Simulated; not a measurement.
## Run report: WO₂, single-point calculation (part 2 of 2)

The same run, continued: WO₂ (slab, 24 atoms in the cell); DFT PBEsol, scalar-relativistic, plane waves, PAW, no spin polarisation; cutoff 420 eV, 13×5×1 k-mesh, Gaussian smearing of 0.1 eV. The structure derives from an entry of the Crystallography Open Database. It belongs to a series of runs on one base structure; here: (1 1 0) slab cut from the bulk.

Geometry of the input (Å; fractional positions):
```
2.6697  0.0000  0.0000
0.0000  7.0077  0.0000
0.0000  0.0000  27.4759
O  0.0000  0.5000  0.2730
O  0.0000  0.0000  0.2884
W  0.0000  0.5000  0.3445
W  0.5000  0.0000  0.3445
O  0.5000  0.2803  0.3445
O  0.5000  0.7197  0.3445
O  0.0000  0.0000  0.4005
O  0.0000  0.5000  0.4160
W  0.0000  0.0000  0.4720
W  0.5000  0.5000  0.4720
O  0.5000  0.7803  0.4720
O  0.5000  0.2197  0.4720
O  0.0000  0.5000  0.5280
O  0.0000  0.0000  0.5435
W  0.0000  0.5000  0.5995
W  0.5000  0.0000  0.5995
O  0.5000  0.2803  0.5995
O  0.5000  0.7197  0.5995
O  0.0000  0.0000  0.6555
O  0.0000  0.5000  0.6710
W  0.0000  0.0000  0.7270
W  0.5000  0.5000  0.7270
O  0.5000  0.7803  0.7270
O  0.5000  0.2197  0.7270
```

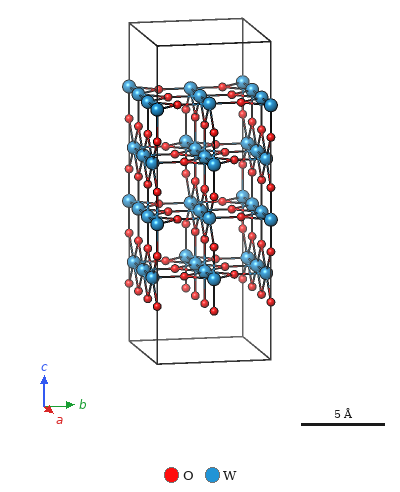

**Figure 1.** The structure (ball-and-stick view of the 3 × 1 repeat of the cell, with the vacuum cut short, seen slightly off an axis).

## Output, continued
```
  k-point 0: bands = ["-71.4069", "-71.3707", "-71.2365", "-71.2296", "-71.1903", "-71.1567", "-70.9041", "-70.7456", "-35.9187", "-35.8246", "-35.7850", "-35.7475", "-35.7126", "-35.6808", "-35.6388", "-35.5801", "-35.5755", "-35.5438", "-35.5431", "-35.5387", "-35.2474", "-35.2151", "-35.1601", "-35.1174", "-35.0537", "-35.0387", "-34.8650", "-34.8547", "-34.8438", "-34.7635", "-34.6601", "-34.2780", "-17.1906", "-16.9336", "-16.7857", "-16.6079", "-16.4466", "-16.2362", "-16.0610", "-15.9209", "-15.6403", "-15.3973", "-15.3882", "-15.3012", "-15.2565", "-14.8425", "-13.4475", "-12.0097", "-5.6242", "-5.5166", "-5.5136", "-5.2365", "-5.2053", "-4.9546", "-4.2934", "-4.1587", "-3.8942", "-3.7113", "-2.8537", "-2.5585", "-2.1907", "-2.0357", "-1.9410", "-1.8031", "-1.7214", "-1.6810", "-1.6665", "-1.6135", "-1.5889", "-1.4319", "-1.3154", "-1.2167", "-1.2107", "-1.0018", "-0.9718", "-0.9637", "-0.7767", "-0.6350", "-0.5269", "-0.3488", "-0.3185", "-0.1322", "0.0458", "0.1770", "0.3400", "0.4380", "0.4639", "0.5944", "0.7309", "0.9578", "0.9870", "0.9995", "1.0876", "1.1156", "1.1964", "1.3389", "1.3765", "1.5429", "1.7141", "2.0802", "2.4789", "2.9598", "2.9706", "3.7065", "3.7193", "4.0420", "4.5348", "4.5676", "5.4469", "5.5234", "5.5557", "5.5599", "5.6568", "5.8265", "5.9943", "6.1542", "6.2919", "6.3461", "6.6297", "7.1132", "7.1827", "7.6466", "7.8014", "7.9230", "8.1550", "8.2047", "8.4000", "8.5775"]
  k-point 1: bands = ["-71.4069", "-71.3707", "-71.2365", "-71.2296", "-71.1903", "-71.1567", "-70.9041", "-70.7456", "-35.9165", "-35.8185", "-35.7849", "-35.7371", "-35.7125", "-35.6809", "-35.6388", "-35.5863", "-35.5801", "-35.5496", "-35.5387", "-35.5382", "-35.2500", "-35.2211", "-35.1601", "-35.1174", "-35.0537", "-35.0386", "-34.8640", "-34.8556", "-34.8438", "-34.7635", "-34.6601", "-34.2780", "-17.1137", "-16.8335", "-16.6769", "-16.6248", "-16.3476", "-16.2311", "-16.0643", "-15.9052", "-15.6517", "-15.5299", "-15.4376", "-15.3981", "-15.3747", "-14.9856", "-13.4452", "-12.0090", "-5.4090", "-5.2204", "-5.2136", "-5.1673", "-4.9692", "-4.8625", "-4.1815", "-4.1443", "-3.8945", "-3.5782", "-2.7463", "-2.5842", "-2.4915", "-2.2317", "-2.1816", "-2.1069", "-1.8817", "-1.7906", "-1.7214", "-1.6499", "-1.6106", "-1.5518", "-1.5288", "-1.4784", "-1.4318", "-1.1794", "-1.1497", "-0.9962", "-0.7738", "-0.7443", "-0.4245", "-0.4031", "-0.3722", "-0.0214", "0.0374", "0.1236", "0.3042", "0.3464", "0.3806", "0.4367", "0.6063", "0.8307", "0.8793", "1.0408", "1.3140", "1.4556", "1.5101", "1.5440", "1.5583", "1.7328", "1.8785", "2.0711", "2.5008", "2.9405", "3.0212", "3.6463", "4.0182", "4.0411", "4.4941", "4.7200", "5.6367", "5.6567", "5.7168", "5.7943", "5.8264", "5.8337", "6.0964", "6.1539", "6.2635", "6.3647", "6.4122", "6.9579", "7.1135", "7.5826", "7.7831", "8.1539", "8.1845", "8.3960", "8.5693", "8.7081"]
  k-point 2: bands = ["-71.4069", "-71.3707", "-71.2364", "-71.2297", "-71.1903", "-71.1567", "-70.9041", "-70.7456", "-35.9130", "-35.8081", "-35.7848", "-35.7161", "-35.7125", "-35.6809", "-35.6388", "-35.6080", "-35.5802", "-35.5608", "-35.5386", "-35.5289", "-35.2542", "-35.2313", "-35.1601", "-35.1174", "-35.0536", "-35.0386", "-34.8618", "-34.8577", "-34.8439", "-34.7635", "-34.6601", "-34.2780", "-16.9505", "-16.6961", "-16.5734", "-16.3987", "-16.2775", "-16.1147", "-16.0650", "-15.8748", "-15.7953", "-15.7380", "-15.6726", "-15.6214", "-15.3812", "-15.2756", "-13.4421", "-12.0080", "-5.2896", "-5.0482", "-4.4870", "-4.4779", "-4.4115", "-4.1920", "-4.1229", "-3.9436", "-3.7278", "-3.2150", "-3.1886", "-3.0728", "-3.0039", "-2.9119", "-2.6960", "-2.5918", "-2.4249", "-2.3503", "-2.2166", "-1.8131", "-1.7212", "-1.5395", "-1.5075", "-1.4362", "-1.4289", "-1.4154", "-1.1225", "-1.0596", "-0.9573", "-0.7660", "-0.3780", "-0.3142", "-0.0069", "0.0088", "0.1081", "0.1397", "0.1595", "0.2578", "0.2801", "0.3520", "0.4379", "0.5927", "0.6757", "1.0484", "1.3265", "1.5404", "1.7427", "1.9451", "1.9572", "1.9629", "2.0610", "2.2593", "2.5490", "2.9320", "3.0771", "3.6816", "4.0400", "4.2431", "4.7900", "5.1555", "5.5030", "5.6588", "5.7892", "5.8226", "5.9589", "6.1508", "6.2131", "6.2890", "6.3315", "6.4310", "6.6498", "6.7905", "7.1145", "7.1446", "8.0571", "8.1494", "8.5028", "8.5612", "8.7853", "8.9606"]
  k-point 20: bands = ["-71.3242", "-71.2870", "-71.1530", "-71.1463", "-71.1066", "-71.0733", "-70.8199", "-70.6654", "-36.2445", "-36.2360", "-36.0638", "-36.0626", "-36.0529", "-35.9722", "-35.8746", "-35.7747", "-35.6761", "-35.5985", "-35.5829", "-35.5410", "-35.5337", "-35.5243", "-35.4075", "-35.3922", "-35.3721", "-35.3412", "-35.3336", "-35.3014", "-35.1077", "-35.0379", "-35.0352", "-34.9493", "-16.2842", "-16.2460", "-16.1825", "-16.1585", "-15.9845", "-15.7542", "-15.7230", "-15.5836", "-15.2583", "-15.0499", "-15.0143", "-14.9378", "-14.9144", "-14.4930", "-13.0835", "-11.4450", "-4.7845", "-4.7367", "-4.7174", "-4.7014", "-4.6480", "-4.5989", "-4.5617", "-4.4928", "-4.4476", "-4.4094", "-4.3332", "-4.2464", "-3.9494", "-3.7569", "-3.4865", "-3.1840", "-2.9969", "-2.7728", "-2.4457", "-2.3851", "-2.1853", "-1.8011", "-1.7392", "-1.5823", "-1.5419", "-1.2686", "-1.2580", "-1.1949", "-1.1679", "-1.0877", "-1.0115", "-0.9776", "-0.8770", "-0.8179", "-0.6521", "-0.5335", "-0.3938", "-0.2899", "-0.2402", "-0.1424", "-0.1007", "0.0214", "0.6092", "1.0849", "1.3045", "1.6893", "2.5072", "2.5558", "2.6679", "2.8784", "2.9301", "3.0190", "3.1711", "3.6236", "4.0213", "4.1978", "4.3143", "4.6465", "5.3181", "5.4720", "5.5928", "5.7301", "5.8829", "5.9596", "6.1354", "6.3063", "6.5451", "7.9160", "7.9889", "8.1236", "8.1408", "8.2022", "8.4569", "8.4884", "8.5405", "8.5951", "8.6567", "8.8064", "8.8738", "8.9169"]
```

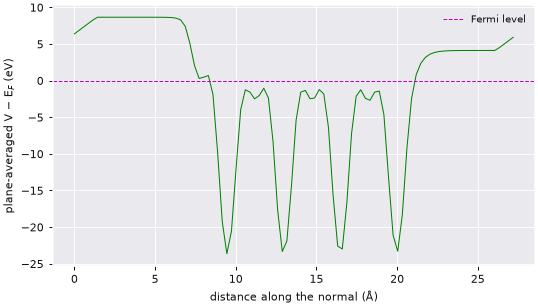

**Figure 2.** Plane average of the electrostatic potential energy of an electron across the cell, from the Fermi level. The vacuum level lies 4.12 eV above the Fermi level on the upper side and 8.65 eV on the lower.

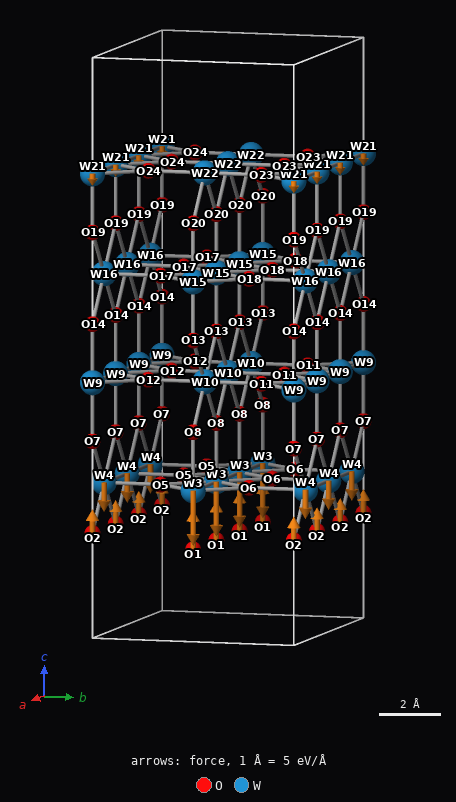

**Figure 3.** Forces on the atoms as orange arrows (ball-and-stick view of the 3 × 1 repeat of the cell, with the vacuum cut short, seen slightly off an axis; atoms are numbered from 1 in the order of the input); the smallest are left out. The largest act on W3 (9.24 eV/Å); O1 (6.64 eV/Å); W4 (4.95 eV/Å); O2 (4.01 eV/Å). The geometry is not a stationary point of this energy.

## Key numbers

| quantity | value |
| --- | --- |
| outcome | converged |
| electrons treated | 208 |
| free energy | −91024.3711 eV |
| work function, top face | 4.12 eV |
| work function, bottom face | 8.65 eV |
| Fermi energy | 4.089 eV |
| gap on the k-point mesh | none (metallic) |
| work function (upper face) | 4.12 eV |
| largest force (length of the vector) | 9.240 eV/Å |
| wall time | 56 s (CPU time 1.8 min) |
| peak memory | 1.6 GiB |

The program warns: the density in the vacuum is higher than it should be, so vacuum levels may be off. Spin–orbit coupling is left out, which matters for W.
